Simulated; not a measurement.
Read the following structure.

```cif
data_structure
_symmetry_space_group_name_H-M 'P 1'
_symmetry_Int_Tables_number 1
_cell_length_a 3.5961
_cell_length_b 3.5961
_cell_length_c 5.1770
_cell_angle_alpha 90.000
_cell_angle_beta 90.000
_cell_angle_gamma 90.000
_cell_volume 66.95
loop_
_atom_site_label
_atom_site_type_symbol
_atom_site_fract_x
_atom_site_fract_y
_atom_site_fract_z
_atom_site_occupancy
Zr1 Zr 0.00000 0.00000 0.00000 1
Zr2 Zr 0.50000 0.50000 0.50000 1
O1 O 0.00000 0.50000 0.20300 1
O2 O 0.00000 0.50000 0.70300 1
O3 O 0.50000 0.00000 0.29700 1
O4 O 0.50000 0.00000 0.79700 1
```

Q: What would you see if this were drawn?

A: This is ZrO2. Space group: P4_2/nmc (No. 137). Lattice: primitive tetragonal. With Z = 2, the cell contains 2 Zr, 4 O. The polyhedra are ZrO8 cubes; they share edges. The coordination shell of Zr holds eight O in a distorted cubic arrangement at 2.08 to 2.37 Å. O is linked to four Zr in a distorted tetrahedral arrangement at 2.08 to 2.37 Å. Some metal-metal contacts may not be counted. The bonds build a three-dimensional framework.

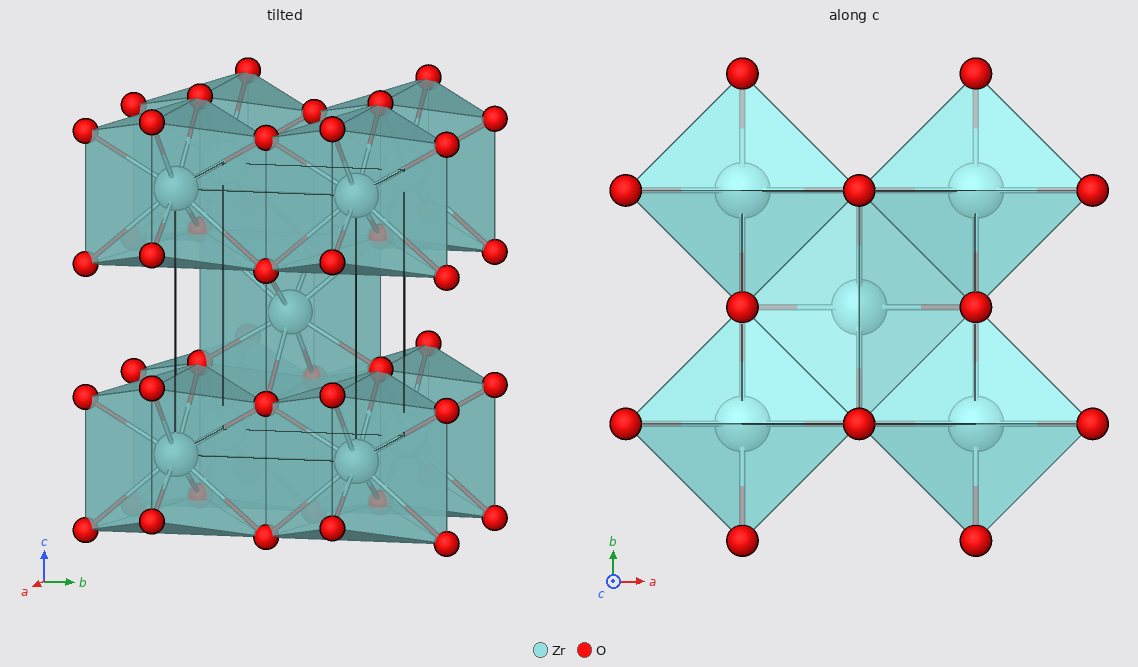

Polyhedral drawing of the structure, looking slightly off an axis and along the c axis. The conventional unit cell is drawn as a box. Some neighbours outside the box are added. Colours: zirconium light teal, oxygen red.

Starting structure: a structure as deposited in the Crystallography Open Database. Earlier steps of the study may have refined or changed the cell and positions. It was the input of a calculation with the program.

At this level of theory the cell isn't at rest (compressed, at 5 GPa), so its distances can differ from those at equilibrium, the more so the softer the solid.

Time and hardware: the PBE single point behind this (6 atoms in its input) took 2.1 s on one thread of Intel Xeon Platinum 8488C (Sapphire Rapids), with a peak memory of 0.4 GiB. The command was `dft run input.yaml --threads 1 --pin off --max-ram 2560MiB --backend cpu --events-out ev --progress --plain --runs-dir out`. The host was shared, so the time is rough. The program was a development build.
